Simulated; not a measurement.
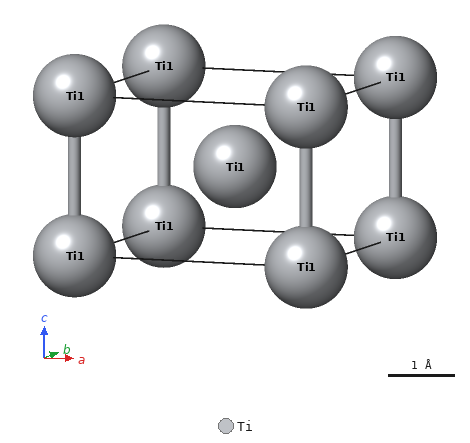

Fig. 1: The input geometry of run 1 (ball-and-stick view of the cell 2 times as large as that of the calculation, set on its symmetry axes, seen slightly off an axis; atoms are numbered from 1 in the order of the input). Near neighbours in the crystal (not all of them lie inside the picture): Ti has 2 Ti at 2.46 Å.

## Ti: a failed or faulty run and its cure

System: Ti (1 atom in the cell).
Method of run 1: DFT, LDA, plane waves, PAW, no spin polarisation.

The structure derives from an entry of the Crystallography Open Database. The run did not end well. Text and figures count atoms from 1; the logs count them from 0 in places.

### The input, run 1
```yaml
crystal:
  lattice:
    - [-1.8943961198, 1.8943961198, 1.2313574779]
    - [1.8943961198, -1.8943961198, 1.2313574779]
    - [1.8943961198, 1.8943961198, -1.2313574779]
  atoms:
    - { symbol: Ti, position: [0.0, 0.0, 0.0] }
basis:
  ecutwfc: 420
kpoints:
  mp_grid: { grid: [22, 22, 22] }
hamiltonian:
  xc: lda
scf:
  occupations: { method: gaussian, width: 0.15 }
  max_iter: 2
output:
  forces: true
  eigenvalues: true
  stress: true
```

Launched with:
```bash
dft run input.yaml --threads 1 --pin off --max-ram 2560MiB --backend cpu --events-out ev --progress --plain --runs-dir out
```

Hardware: 1 thread of Intel Xeon (Sapphire Rapids), 192 GiB of memory available, shared host.

### Output (run 1)
```
Engine: dft, x86_64-unknown-linux-gnu
Pseudopotentials: kind: paw
Pseudopotential: Ti, paw, valence charge 12, recommended cutoff 420 eV (normal), Ti.paw
Functional definition: SPW92
  exchange = slater_x
  correlation = pw_c
Crystal: 1 atoms, lattice volume = 17.676 Å³
Basis set: ecut = 420 eV, 353 PW (Γ)
Bands: 10, of which v1, the nominal top of the filled ones, is band 6 counted from 1 (5 counted from 0)
Symmetry: 16 space group operations
Space group: I4/mmm (ITA 139), of the structure as read, at distance tolerance 2.6e-5 Å
k-points: 834 of 10648
Non-local potential: Ti, projectors of the file, l = 0: 3, l = 1: 2, l = 2: 3, l = 3: 1
PAW form: soft (Blöchl's): semilocal exchange-correlation on the pseudo side does not see the compensation charge
PAW frozen core: Ti, regenerated for the run's functional, and the local potential with it (the file was generated under x = pbe(κ = 0.804, μ = 0.2195149727645171), c = pbe(β = 0.06672455060314922))
PAW one-centre angular grid: Ti, 590 points (default); XC on 64 Gauss nodes
Initial density: superposition of atomic densities (neutral atoms: chi_scale 0, normalization atom), corrected by the library's trained network
Initial wavefunctions: pseudopotential atomic-orbital guess
Functional: x = slater, c = lda
SCF iter   1: F=—  HF=-2449.996430 eV  |F-HF|=—  |Δ(HF+E_count)|=         —  Δρ=8.75e-3  dr2=5.77e-3  ethr=1.77e-3  ⟨swp⟩=3.0  Hψ=85220  notcnv=0
preconditioner: auto → none  [metal: Δε(μ)=0.003 eV  Ē_g=4.236 eV  σ=0.150 eV  W_gap=0.01  n_scr=4 (ndim 8)  ℏωp=17.7 eV  f_vac=0.000  D(μ)=1.00/eV (n_scr^D=12)  sad-step TF]
SCF iter   2: F=—  HF=-2449.995746 eV  |F-HF|=—  |Δ(HF+E_count)|=   6.84e-4  Δρ=4.63e-3  dr2=1.91e-3  ethr=4.81e-5  ⟨swp⟩=2.4  Hψ=43825  notcnv=0
Error: did not converge after 2 iterations: dr2 = 1.91e-3 (threshold 1.00e-7), under the density mixer `msr1`, which `scf.mixing.algorithm: auto` chose by the deck's other keys (type `scf.mixing.algorithm: msr1` to keep it); raise `scf.max_iter`, which need not help a stalled SCF, or adjust the mixing (`scf.mixing`) or, under a smearing, its width (`scf.occupations.width`, in either direction: another width is another result); this SCF holds its density and magnetisation to the symmetry operations that it keeps, and cannot end on a state that breaks one of them: if the state sought breaks one, re-run with `crystal.symmetry.detect: false`, without `crystal.symmetry.time_reversal: true`, on a non-collinear deck whose state breaks time reversal, with `crystal.symmetry.time_reversal: false` beside it (there exact exchange or a DFT+U term alone can polarise the run; a magnetic state wants starting moments), where the deck allows it (that run may end on another state, and need not converge either) — the other mixer that `auto` picks from is left to try (`scf.mixing.algorithm: broyden`); it can need more iterations, either can converge an SCF that the other leaves open, and the two can end on different states; the input reference at `scf.mixing.algorithm` says more, and from which start to try it
```

### What went wrong, and how is the input to be mended?

A setting was made wrong on purpose: too few SCF iterations. The cap is below what the field needs. The run did not converge: “did not converge after 2 iterations: dr2 = 1.91e-3 (threshold 1.00e-7), under the density mixer `msr1`, which `scf.mixing.algorithm: auto` chose by the deck's other keys (type `scf.mixing.algorithm: msr1` to keep it) …” Its last values aren't those of a finished run.

A run of the same system that converges differs from this input as follows (lines with − go, lines with + come):
```diff
-  max_iter: 2
```

### Output, shortened to warnings, some set-up lines, iterations and results (run 2)
```
Basis set: ecut = 420 eV, 353 PW (Γ)
Symmetry: 16 space group operations
k-points: 834 of 10648
Initial density: superposition of atomic densities (neutral atoms: chi_scale 0, normalization atom), corrected by the library's trained network
[...]
SCF iter   1: F=—  HF=-2449.996686 eV  |F-HF|=—  |Δ(HF+E_count)|=         —  Δρ=8.75e-3  dr2=5.77e-3  ethr=1.77e-3  ⟨swp⟩=4.6  Hψ=45430  notcnv=0
SCF iter   2: F=—  HF=-2449.995743 eV  |F-HF|=—  |Δ(HF+E_count)|=   9.43e-4  Δρ=4.64e-3  dr2=1.90e-3  ethr=4.81e-5  ⟨swp⟩=1.0  Hψ=15012  notcnv=0
SCF iter   3: F=—  HF=-2449.995717 eV  |F-HF|=—  |Δ(HF+E_count)|=   2.61e-5  Δρ=1.80e-3  dr2=4.79e-4  ethr=1.58e-5  ⟨swp⟩=2.0  Hψ=9664  notcnv=0
SCF iter   4: F=—  HF=-2449.995564 eV  |F-HF|=—  |Δ(HF+E_count)|=   1.53e-4  Δρ=2.52e-4  dr2=8.27e-6  ethr=3.99e-6  ⟨swp⟩=3.0  Hψ=13854  notcnv=0
SCF iter   5: F=—  HF=-2449.995562 eV  |F-HF|=—  |Δ(HF+E_count)|=   2.65e-6  Δρ=6.23e-5  dr2=2.56e-7  ethr=6.89e-8  ⟨swp⟩=2.8  Hψ=13441  notcnv=0
SCF iter   6: F=-2449.995562 eV  HF=-2449.995562 eV  |F-HF|=1.69e-10  |Δ(HF+E_count)|=   3.23e-8  Δρ=5.80e-6  dr2=2.15e-9  ethr=8.33e-10  ⟨swp⟩=4.9  Hψ=35193  notcnv=0
SCF 1 converged in 6 iterations: F = -2449.995562 eV  dr2 = 2.15e-9
SCF converged after 6 iterations
Free energy (F): -2449.995562 eV
Harris-Foulkes:  -2449.995562 eV  (|F-HF|=1.69e-10)
Internal energy: -2449.984109 eV  (E = F + TS)
E sigma→0 (E₀):  -2449.989836 eV
Entropy (-TS):   -0.011452 eV (-11.452 meV/atom)
Fermi energy:    12.480162 eV
--- Per-component energies (eV) ---
  E_band       = -160.962454
  E_kinetic    = 273.679733
  E_local      = -861.790962  (includes V_loc(G=0)·N_el)
  E_nonlocal   = 13.402133
  E_hartree    = 354.137314
  E_xc         = -96.498575
  E_vxc        = -121.435904  (∫ρ·V_xc dr)
  E_paw        = -999.853216  (= ΣΔE_a)
  E_vpaw       = -173.091932  (= ΣTr[D̂ρ^β])
  E_aug_tail   = 0.000094  (compensation charges beyond the density's cutoff)
  E_ewald      = -1133.386581
  E_core_change = 0.325950  (= ΣΔE_core)
  E_smearing   = -0.011452  (= −TS)
  E_closure    = 0.000000  (closes the sum)
  Σ components = -2449.995562   (vs F -2449.995562, Δ=0.00e0)
--- Forces (eV/Å), atoms counted from 1 ---
  atom   1  Ti     0.00000000    -0.00000000     0.00000000
  max |Σ_I F_I| component: 1.69e-32 eV/Å
--- Stress (GPa, compression-positive) ---
      -14.854757      -0.000000       0.000000
       -0.000000     -14.854757       0.000000
        0.000000       0.000000       2.273402
  P = ⅓ Tr σ = -9.1454 GPa (-91.454 kbar)
```

### The two runs side by side

```csv
quantity,run 1,run 2
outcome,not converged,converged
free energy per atom (eV),–,−2449.9956
gap on the mesh (eV),–,0.00
pressure (GPa),–,−9.15
volume per atom (Å³),–,17.68
largest force (eV/Å),–,0.000
SCF iterations,–,6
irreducible k-points,–,834
plane waves at Γ,–,353
wall time (shared host),4.4 s,7.2 s
```
